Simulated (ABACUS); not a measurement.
**Mo: geometry relaxation (part 1 of 4)**

Mo (Im-3m, 1 atom in the cell), computed with Kohn-Sham DFT of a periodic cell, HLE16, GBRV ultrasoft 1.5 PBE, no spin polarisation (ABACUS 3.10.1).

The structure derives from a Materials Project entry.

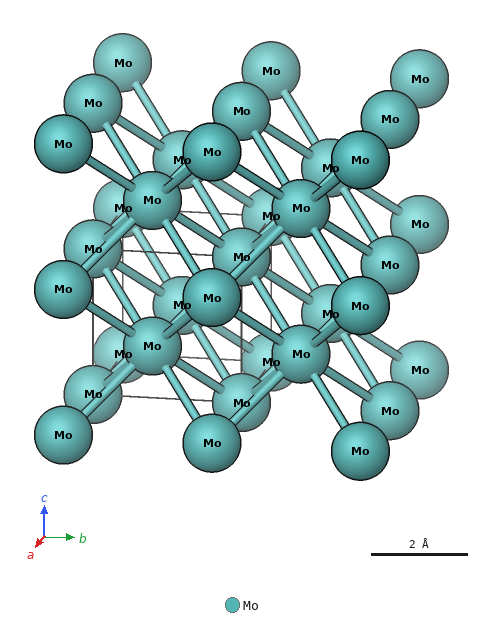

*The input geometry (ball-and-stick view of the cell 2 times as large as that of the calculation, set on its symmetry axes, repeated 2 × 2 × 2, seen slightly off an axis).*

Input:
```
INPUT_PARAMETERS
suffix              Mo
calculation         cell-relax
basis_type          pw
pseudo_dir          ./
symmetry            1
dft_functional      GGA_XC_HLE16
ecutwfc             40
pseudo_rcut         10
nspin               1
nbands              11
ks_solver           dav
smearing_method     fd
smearing_sigma      0.00367493
scf_thr             1e-08
scf_nmax            100
mixing_type         broyden
mixing_beta         0.7
cal_force           1
cal_stress          1
ecutrho             320
relax_nmax          40
force_thr_ev        0.005
relax_method        cg
out_stru            1
stress_thr          1
kpar                4
```

File STRU:
```
ATOMIC_SPECIES
Mo 95.9500 mo_pbe_v1.uspp.F.UPF

LATTICE_CONSTANT
1.8897261246

LATTICE_VECTORS
-1.5838089719 1.5838089719 1.5838089719
1.5838089719 -1.5838089719 1.5838089719
1.5838089719 1.5838089719 -1.5838089719

ATOMIC_POSITIONS
Direct

Mo
0.0
1
0.0000000000 0.0000000000 0.0000000000 1 1 1
```

File KPT:
```
K_POINTS
0
Gamma
10 10 10 0 0 0
```

Machine: 4 threads of Intel Xeon (Sapphire Rapids), 64 GiB of memory available, shared host.

Run as:
```bash
OMP_NUM_THREADS=1 mpirun -np 4 abacus > log
```

The program's output:
```
ABACUS v3.10.1

               Atomic-orbital Based Ab-initio Computation at UStc

 ------------------------------------------------------------------------------------

 READING GENERAL INFORMATION
                           global_out_dir = OUT.Mo/
                           global_in_card = INPUT
                               pseudo_dir = ./
                              orbital_dir =
                                    DSIZE = 4
                                    GSIZE = 1

 READING UNITCELL INFORMATION
                                    ntype = 1
                  lattice constant (Bohr) = 1.88973
              lattice constant (Angstrom) = 1

 READING ATOM TYPE 1
                               atom label = Mo
                      L=0, number of zeta = 1
                      L=1, number of zeta = 1
                      L=2, number of zeta = 1
             number of atom for this type = 1

                        TOTAL ATOM NUMBER = 1
DIRECT COORDINATES
    atom                   x                   y                   z     mag                  vx                  vy                  vz
taud_Mo1            0.0000000000        0.0000000000        0.0000000000  0.0000        0.0000000000        0.0000000000        0.0000000000

                          Volume (Bohr^3) = 107.242
                             Volume (A^3) = 15.8916

 Lattice vectors: (Cartesian coordinate: in unit of a_0)
             -1.58381            +1.58381            +1.58381
             +1.58381            -1.58381            +1.58381
             +1.58381            +1.58381            -1.58381
 Reciprocal vectors: (Cartesian coordinate: in unit of 2 pi/a_0)
                   +0           +0.315695           +0.315695
            +0.315695                  +0           +0.315695
            +0.315695           +0.315695                  +0
 The esolver type has been set to : ksdft_pw

                PAO radial cut off (Bohr) = 10

 Read in pseudopotential file is mo_pbe_v1.uspp.F.UPF
                     pseudopotential type = US
          exchange-correlation functional = PBE
                 nonlocal core correction = 1
                        valence electrons = 14
                                     lmax = 2
                           number of zeta = 5
                     number of projectors = 6
                           L of projector = 0
                           L of projector = 0
                           L of projector = 1
                           L of projector = 1
                           L of projector = 2
                           L of projector = 2
 XC functional updated to : GGA_XC_HLE16
          exchange-correlation functional = GGA_XC_HLE16
     initial pseudo atomic orbital number = 13

 SETUP THE ELECTRONS NUMBER
            electron number of element Mo = 14
      total electron number of element Mo = 14
            AUTOSET number of electrons:  = 14
                           occupied bands = 7
                                   NBANDS = 11
                                   NLOCAL = 9

%%%%%%%%%%%%%%%%%%%%%%%%%%%%%%%%%%%%%%%%%%%%%%%%%%%%%%%%%%%%%%%%%%%%%%%%%%%%%%%%%%%%%%%%%%%%%%%%%%%%%%%%%%
 Warning: the number of valence electrons in pseudopotential > 6 for Mo: [Kr] 4d5 5s1
 Pseudopotentials with additional electrons can yield (more) accurate outcomes, but may be less efficient.
 If you're confident that your chosen pseudopotential is appropriate, you can safely ignore this warning.
%%%%%%%%%%%%%%%%%%%%%%%%%%%%%%%%%%%%%%%%%%%%%%%%%%%%%%%%%%%%%%%%%%%%%%%%%%%%%%%%%%%%%%%%%%%%%%%%%%%%%%%%%%

 SETUP THE PLANE WAVE BASIS
 energy cutoff for charge/potential (unit:Ry) = 160
            fft grid for charge/potential = [ 24, 24, 24 ]
                        fft grid division = [ 1, 1, 1 ]
        big fft grid for charge/potential = [ 30, 30, 30 ]
                                     nbxx = 27000
                                     nrxx = 13824

 SETUP PLANE WAVES FOR CHARGE/POTENTIAL
                    number of plane waves = 3589
                         number of sticks = 321

 PARALLEL PW FOR CHARGE/POTENTIAL
     PROC   COLUMNS(POT)             PW
        1            321           3589
 --------------- sum -------------------
        1            321           3589
                            number of |g| = 68
                                  max |g| = 14.3515
                                  min |g| = 0

 energy cutoff for dense charge/potential (unit:Ry) = 320
      fft grid for dense charge/potential = [ 30, 30, 30 ]
                                     nrxx = 27000

 SETUP PLANE WAVES FOR dense CHARGE/POTENTIAL
                    number of plane waves = 10425
                         number of sticks = 645

 PARALLEL PW FOR dense CHARGE/POTENTIAL
     PROC   COLUMNS(POT)             PW
        1            645          10425
 --------------- sum -------------------
        1            645          10425
                            number of |g| = 135
                                  max |g| = 28.9023
                                  min |g| = 0

----------- Double Check Mixing Parameters Begin ------------
mixing_type: broyden
mixing_beta: 0.7
mixing_gg0: 1
mixing_gg0_min: 0.1
mixing_ndim: 8
----------- Double Check Mixing Parameters End ------------

 LATTICE VECTORS: (CARTESIAN COORDINATE: IN UNIT OF A0)
             -1.58381            +1.58381            +1.58381
             +1.58381            -1.58381            +1.58381
             +1.58381            +1.58381            -1.58381
                       right hand lattice = 1
                                   NORM_A = 2.74324
                                   NORM_B = 2.74324
                                   NORM_C = 2.74324
                           ALPHA (DEGREE) = 109.471
                           BETA  (DEGREE) = 109.471
                           GAMMA (DEGREE) = 109.471

 The lattice vectors have been changed (STRU_SIMPLE.cif)

(for optimal symmetric configuration:)
                             BRAVAIS TYPE = 2
                     BRAVAIS LATTICE NAME = 02. Cubic I (body-centered)
                                    ibrav = 2
                                    IBRAV = 2
                                  BRAVAIS = BODY CENTERED CUBIC
                       LATTICE CONSTANT A = 3.16762
Original cell was already a primitive cell.
                        ROTATION MATRICES = 48
              PURE POINT GROUP OPERATIONS = 48
                   SPACE GROUP OPERATIONS = 48
                              POINT GROUP = O_h
               POINT GROUP IN SPACE GROUP = O_h

 SETUP K-POINTS
                                    nspin = 1
                   Input type of k points = Monkhorst-Pack(Gamma)
                                   nkstot = 1000
                       right hand lattice = 1
(for reciprocal lattice: )
                             BRAVAIS TYPE = 3
                     BRAVAIS LATTICE NAME = 03. Cubic F (face-centered)
                                    ibrav = 3
                       right hand lattice = 1
(for k-lattice: )
                             BRAVAIS TYPE = 3
                     BRAVAIS LATTICE NAME = 03. Cubic F (face-centered)
                                    ibrav = 3
                       right hand lattice = 1
                        ROTATION MATRICES = 48
                               nkstot_ibz = 47
K-POINTS REDUCTION ACCORDING TO SYMMETRY
     IBZ    DIRECT_X    DIRECT_Y    DIRECT_Z  WEIGHT  ibz2bz
       1  0.00000000  0.00000000  0.00000000  0.0010       0
       2 -0.10000000  0.10000000  0.00000000  0.0120       1
       3 -0.20000000  0.20000000  0.00000000  0.0120       2
       4 -0.30000000  0.30000000  0.00000000  0.0120       3
       5 -0.40000000  0.40000000  0.00000000  0.0120       4
       6  0.50000000  0.50000000  0.00000000  0.0060       5
       7  0.10000000  0.10000000 -0.20000000  0.0240      11
       8 -0.10000000 -0.20000000  0.30000000  0.0480      12
       9 -0.40000000  0.30000000  0.10000000  0.0480      13
      10  0.50000000  0.40000000  0.10000000  0.0480      14
      11 -0.20000000 -0.20000000  0.40000000  0.0240      22
      12  0.50000000  0.30000000  0.20000000  0.0480      23
      13  0.40000000  0.40000000  0.20000000  0.0240      24
      14  0.40000000  0.30000000  0.30000000  0.0240      33
      15 -0.10000000 -0.10000000  0.30000000  0.0080     111
      16 -0.10000000 -0.20000000  0.40000000  0.0240     112
      17  0.50000000  0.30000000  0.10000000  0.0240     113
      18  0.40000000  0.40000000  0.10000000  0.0120     114
      19 -0.10000000  0.10000000  0.10000000  0.0060     119
      20  0.50000000  0.20000000  0.20000000  0.0240     122
      21  0.40000000  0.30000000  0.20000000  0.0480     123
      22 -0.20000000  0.20000000  0.10000000  0.0240     128
      23  0.30000000  0.30000000  0.30000000  0.0080     133
      24 -0.30000000  0.30000000  0.10000000  0.0240     137
      25 -0.30000000  0.20000000  0.20000000  0.0240     138
      26 -0.40000000  0.40000000  0.10000000  0.0240     146
      27 -0.40000000  0.30000000  0.20000000  0.0480     147
      28  0.50000000  0.50000000  0.10000000  0.0120     155
      29  0.50000000  0.40000000  0.20000000  0.0480     156
      30  0.50000000  0.30000000  0.30000000  0.0240     157
[... 17 further k points ...]

                               nkstot now = 47
[... K-POINTS DIRECT COORDINATES: 47 rows ...]

           k-point number in this process = 12
       minimum distributed K point number = 11
[... stars of the k points ...]

[... K-POINTS CARTESIAN COORDINATES: 12 rows ...]

[... K-POINTS DIRECT COORDINATES: 12 rows ...]

 SETUP PLANE WAVES FOR WAVE FUNCTIONS
     energy cutoff for wavefunc (unit:Ry) = 40
              fft grid for wave functions = [ 24, 24, 24 ]
                    number of plane waves = 791
                         number of sticks = 117

 PARALLEL PW FOR WAVE FUNCTIONS
     PROC   COLUMNS(POT)             PW
        1            117            791
 --------------- sum -------------------
        1            117            791

 SETUP NONLOCAL PSEUDOPOTENTIALS IN PLANE WAVE BASIS
 Mo non-local projectors:
 projector 1 L=0
 projector 2 L=0
 projector 3 L=1
 projector 4 L=1
 projector 5 L=2
 projector 6 L=2
      TOTAL NUMBER OF NONLOCAL PROJECTORS = 18

 Init Non-Local PseudoPotential table :
 Init Non-Local-Pseudopotential done.

                                     npwx = 464

 Make real space PAO into reciprocal space.
       max mesh points in Pseudopotential = 711
     dq(describe PAO in reciprocal space) = 0.01
                                    max q = 1272

 number of pseudo atomic orbitals for Mo is 5
WARNING: norm of atomic wavefunction # 3 of atomic type Mo is 0.999994, renormalized
WARNING: norm of atomic wavefunction # 4 of atomic type Mo is 0.999746, renormalized
WARNING: norm of atomic wavefunction # 5 of atomic type Mo is 0.988774, renormalized

 -------------------------------------------
 STEP OF RELAXATION : 1
 -------------------------------------------
                                 init_chg = atomic

 PW ALGORITHM --------------- ION=   1  ELEC=   1--------------------------------

 Notice: Threshold on eigenvalues was too large.
 hsover_error=0.14 > DRHO=0.0195836
 Origin diag ethr = 0.01
 New diag ethr = 0.000139883

 Density error is 0.0168989938179
                          Error Threshold = 0.000139883149527
----------------------------------------------------------
     Energy           Rydberg                 eV
----------------------------------------------------------
 E_KohnSham     -143.8570837248      -1957.2760363197
 E_Harris       -143.1931303258      -1948.2424868874
 E_Fermi        1.2647344921         17.2075955494
----------------------------------------------------------

 PW ALGORITHM --------------- ION=   1  ELEC=   2--------------------------------

 Density error is 0.00168861307165
                          Error Threshold = 0.000120707098699
----------------------------------------------------------
     Energy           Rydberg                 eV
----------------------------------------------------------
 E_KohnSham     -143.8612988887      -1957.3333865677
 E_Harris       -144.0905008744      -1960.4518395655
 E_Fermi        1.2945605613         17.6134000392
----------------------------------------------------------

 PW ALGORITHM --------------- ION=   1  ELEC=   3--------------------------------

 Density error is 0.000129635828515
                          Error Threshold = 1.20615219403e-05
----------------------------------------------------------
     Energy           Rydberg                 eV
----------------------------------------------------------
 E_KohnSham     -143.8615972797      -1957.3374463851
 E_Harris       -143.8744896673      -1957.5128563172
 E_Fermi        1.2873637691         17.5154826592
----------------------------------------------------------

 PW ALGORITHM --------------- ION=   1  ELEC=   4--------------------------------

 Density error is 5.09608030284e-07
                          Error Threshold = 9.25970203678e-07
----------------------------------------------------------
     Energy           Rydberg                 eV
----------------------------------------------------------
 E_KohnSham     -143.8616190844      -1957.3377430536
 E_Harris       -143.8611730463      -1957.3316743940
 E_Fermi        1.2869187512         17.5094278789
----------------------------------------------------------

 PW ALGORITHM --------------- ION=   1  ELEC=   5--------------------------------

 Density error is 8.25943205624e-08
                          Error Threshold = 3.64005735917e-09
----------------------------------------------------------
     Energy           Rydberg                 eV
----------------------------------------------------------
 E_KohnSham     -143.8616195540      -1957.3377494430
 E_Harris       -143.8632294106      -1957.3596526653
 E_Fermi        1.2869762642         17.5102103840
----------------------------------------------------------

 PW ALGORITHM --------------- ION=   1  ELEC=   6--------------------------------

 Density error is 3.92452093864e-10
                          Error Threshold = 5.89959432589e-10
```

Time and hardware: the HLE16 cell relaxation behind this took 28 s of wall time on 4 MPI ranks of Intel Xeon Platinum 8488C (Sapphire Rapids). The machine was shared with other jobs.
